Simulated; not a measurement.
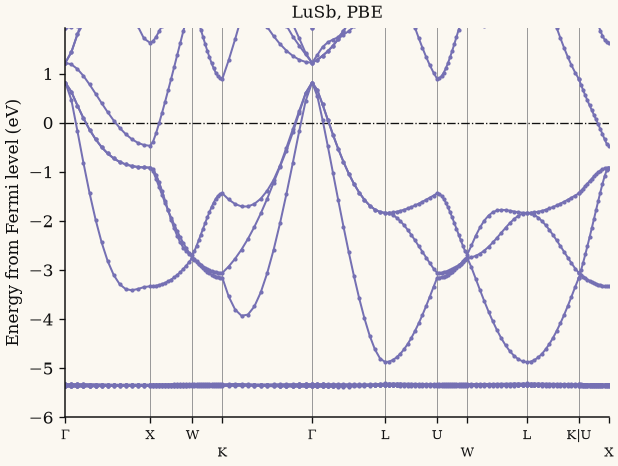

Write a caption that states what the plot shows.

Band structure of rocksalt LuSb, space group Fm-3m, 2 atoms in the primitive cell (cubic a = 6.079 Å). Level of theory: PBE, built-in PAW, no spin polarisation, no spin-orbit coupling, 8×8×8 k mesh, 420 eV cutoff, Fermi-Dirac smearing of 0.05 eV. Energies are counted from the Fermi level.

A metal: 4 bands cross the Fermi level along this path. Bands cross the Fermi level on Γ–X, X–W, K–Γ, Γ–L and U–X, and not on W–K, L–U, U–W, W–L and L–K. At X the nearest levels lie 0.47 eV below and 1.63 eV above the Fermi level.

Spin-orbit coupling is left out, which matters for Lu and Sb. Semilocal functionals put the filled 4f levels of Lu too high. The cell is a database's computed one.

Time and hardware: the PBE band structure behind this (2 atoms in its input) took 2.4 s on 2 threads of Intel Xeon Platinum 8488C (Sapphire Rapids), with a peak memory of 0.44 GiB. The host was shared, so the time is rough. The program was a development build.
